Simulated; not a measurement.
## A series of single points on SnO

System: SnO (4 atoms in the cell).
Method: DFT PBE+D3(BJ), scalar-relativistic, plane waves, PAW, no spin polarisation.

The 7 runs differ only in the geometry, by a shift of atoms along one path in a fixed cell. The shift s is measured from run 4: Sn2 moves along the Cartesian direction (0.00, −1.00, 0.00), and Sn1, O3 and O4 with it in fixed proportion. The structure derives from an entry of the Crystallography Open Database.

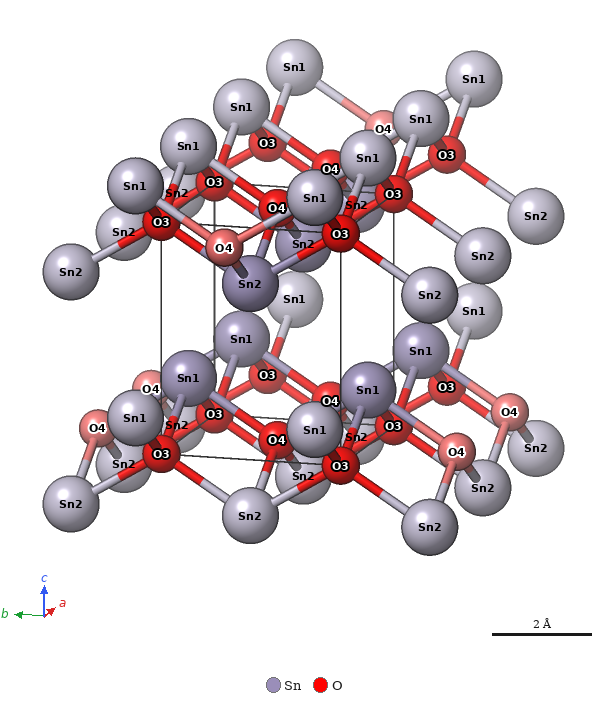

Figure 1. The structure of run 4 (ball-and-stick view of the cell of the calculation, set on other vectors, repeated 2 × 1 × 1, seen at an oblique angle; neighbours outside the cell are drawn fainter; atoms are numbered from 1 in the order of the input). An atom can appear more than once, as a periodic image.

## Input of run 4
```yaml
crystal:
  lattice:
    - [3.802, 0.0, 0.0]
    - [0.0, 3.802, 0.0]
    - [0.0, 0.0, 4.836]
  atoms:
    - { symbol: Sn, position: [0.0, 0.5118358759, 0.2385] }
    - { symbol: Sn, position: [0.5, -0.0118358759, 0.7615] }
    - { symbol: O, position: [0.0, 0.0021415267, 0.0] }
    - { symbol: O, position: [0.5, 0.4978584733, 0.0] }
basis:
  ecutwfc: 420
kpoints:
  mp_grid: { grid: [12, 12, 10] }
hamiltonian:
  xc: pbe
  dispersion: d3bj
scf:
  occupations: { method: gaussian, width: 0.15 }
output:
  forces: true
  stress: true
  eigenvalues: true
```

Command:
```bash
dft run input.yaml --threads 2 --pin off --max-ram 5120MiB --backend cpu --events-out ev --progress --plain --runs-dir out
```

Run 3 differs from it as follows:
```diff
-    - { symbol: Sn, position: [0.0, 0.5118358759, 0.2385] }
-    - { symbol: Sn, position: [0.5, -0.0118358759, 0.7615] }
-    - { symbol: O, position: [0.0, 0.0021415267, 0.0] }
-    - { symbol: O, position: [0.5, 0.4978584733, 0.0] }
+    - { symbol: Sn, position: [0.0, 0.5078905839, 0.2385] }
+    - { symbol: Sn, position: [0.5, -0.0078905839, 0.7615] }
+    - { symbol: O, position: [0.0, 0.0014276845, 0.0] }
+    - { symbol: O, position: [0.5, 0.4985723155, 0.0] }
```

## Results, with one run withheld

| run | shift s of Sn2 (Å) | free energy per atom, from the lowest run given (meV) | pressure (GPa) | force along the path (eV/Å) |
| --- | --- | --- | --- | --- |
| 1 | −0.1650 | 18.07 | 2.66 | 1.413 |
| 2 | −0.1050 | 2.28 | 2.19 | 0.697 |
| 3 | −0.0150 | ? | ? | ? |
| 4 | 0.0000 | 0.00 | 2.12 | −0.522 |
| 5 | 0.0300 | 5.23 | 2.28 | −0.873 |
| 6 | 0.0450 | 8.84 | 2.38 | −1.051 |
| 7 | 0.0600 | 13.12 | 2.51 | −1.231 |

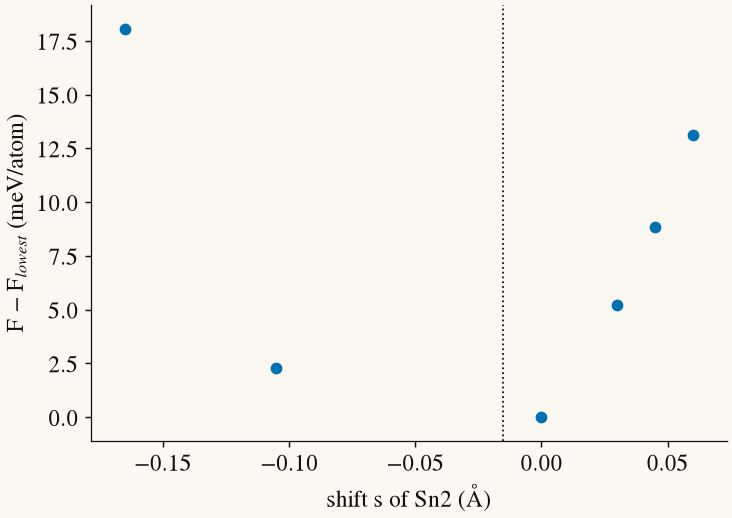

Figure 2. Free energy per atom of the runs given; the dotted line marks run 3.

Estimate the energy of run 3 from the others.

A cubic polynomial in the coordinate, fitted to the 6 runs given, misses them by at most 0.01 meV per atom. With x = s + 0.0225, it reads F = −2.2289 + 65.754 x + 1458.4 x² − 18.738 x³ (meV per atom). At run 3 it gives −1.65 meV per atom, and the run itself gives −1.63. The slope of the fit gives a force −dF/ds of −0.351 eV/Å along the path (summed over the atoms that move), and the printed forces give −0.347 eV/Å. The fit has its minimum at s = −0.0450 Å.

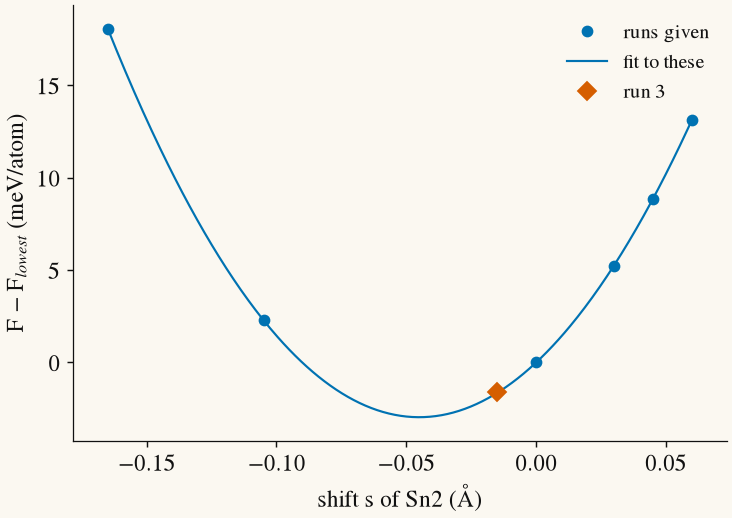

Figure 3. The fit and the withheld run.

## Output, shortened to warnings, some set-up lines, iterations and results (run 3)
```
Basis set: ecut = 420 eV, 1361 PW (Γ), exchange–correlation on 54×54×72 points (8 copies of the dense FFT grid, shifted against one another)
Symmetry: 4 space group operations
k-points: 434 of 1440
Initial density: superposition of atomic densities (neutral atoms: chi_scale 0, normalization atom), corrected by the library's trained network
[...]
SCF iter   1: F=—  HF=-13184.290653 eV  |F-HF|=—  |Δ(HF+E_count)|=         —  Δρ=1.59e-3  dr2=1.06e-3  ethr=1.77e-3  ⟨swp⟩=5.5  Hψ=46516  notcnv=0
SCF iter   2: F=—  HF=-13184.290501 eV  |F-HF|=—  |Δ(HF+E_count)|=   1.52e-4  Δρ=9.24e-4  dr2=3.71e-4  ethr=2.65e-6  ⟨swp⟩=2.1  Hψ=22583  notcnv=0
SCF iter   3: F=—  HF=-13184.290857 eV  |F-HF|=—  |Δ(HF+E_count)|=   3.56e-4  Δρ=2.65e-4  dr2=3.27e-5  ethr=9.27e-7  ⟨swp⟩=2.0  Hψ=19095  notcnv=0
SCF iter   4: F=—  HF=-13184.290850 eV  |F-HF|=—  |Δ(HF+E_count)|=   7.20e-6  Δρ=1.01e-4  dr2=5.35e-6  ethr=8.18e-8  ⟨swp⟩=2.0  Hψ=19098  notcnv=0
SCF iter   5: F=—  HF=-13184.290853 eV  |F-HF|=—  |Δ(HF+E_count)|=   2.94e-6  Δρ=6.57e-5  dr2=3.23e-6  ethr=1.34e-8  ⟨swp⟩=3.0  Hψ=19880  notcnv=0
SCF iter   6: F=—  HF=-13184.290853 eV  |F-HF|=—  |Δ(HF+E_count)|=   3.61e-8  Δρ=2.38e-5  dr2=3.43e-7  ethr=8.07e-9  ⟨swp⟩=2.1  Hψ=14900  notcnv=0
SCF iter   7: F=-13184.290853 eV  HF=-13184.290853 eV  |F-HF|=1.00e-8  |Δ(HF+E_count)|=   4.10e-9  Δρ=3.81e-6  dr2=1.02e-8  ethr=2.50e-10  ⟨swp⟩=5.8  Hψ=42984  notcnv=0
SCF 1 converged in 7 iterations: F = -13184.290853 eV  dr2 = 1.02e-8
SCF converged after 7 iterations
Free energy (F): -13184.290853 eV
Harris-Foulkes:  -13184.290853 eV  (|F-HF|=1.00e-8)
Internal energy: -13184.289773 eV  (E = F + TS)
E sigma→0 (E₀):  -13184.290313 eV
Entropy (-TS):   -0.001080 eV (-0.270 meV/atom)
Fermi energy:    10.159472 eV
--- Per-component energies (eV) ---
  E_band       = -183.175986
  E_kinetic    = 724.929690
  E_local      = -2662.725097  (includes V_loc(G=0)·N_el)
  E_nonlocal   = 32.224191
  E_hartree    = 1442.922528
  E_xc         = -913.196907
  E_vxc        = -380.974618  (∫ρ·V_xc dr)
  E_paw        = -8589.350735  (= ΣΔE_a)
  E_vpaw       = -782.480431  (= ΣTr[D̂ρ^β])
  E_aug_tail   = 0.004824  (compensation charges beyond the density's cutoff)
  E_ewald      = -3218.157112
  E_disp       = -0.941155  (pairwise vdW)
  E_smearing   = -0.001080  (= −TS)
  E_closure    = -0.000000  (closes the sum)
  Σ components = -13184.290853   (vs F -13184.290853, Δ=0.00e0)
--- Forces (eV/Å), atoms counted from 1 ---
  atom   1  Sn     0.00000000    -0.17293780     0.37434791
  atom   2  Sn     0.00000000     0.17293780    -0.37434791
  atom   3  O      0.00000000    -0.00395156    -0.00680050
  atom   4  O      0.00000000     0.00395156     0.00680050
  max |Σ_I F_I| component: 0.00e0 eV/Å
--- Stress (GPa, compression-positive) ---
        2.448188       0.000000       0.000000
        0.000000       2.497071      -0.707559
        0.000000      -0.707558       1.268259
  P = ⅓ Tr σ = 2.0712 GPa (20.712 kbar)
```

Time and hardware: 7 timed runs behind this (PBE+D3(BJ) single point; inputs of 4 atoms) took 8.9 to 9.6 s of wall time each (median 9.1 s), on 2 threads of Intel Xeon 6975P-C (Granite Rapids). The hosts were shared with other jobs. The program was a development build.
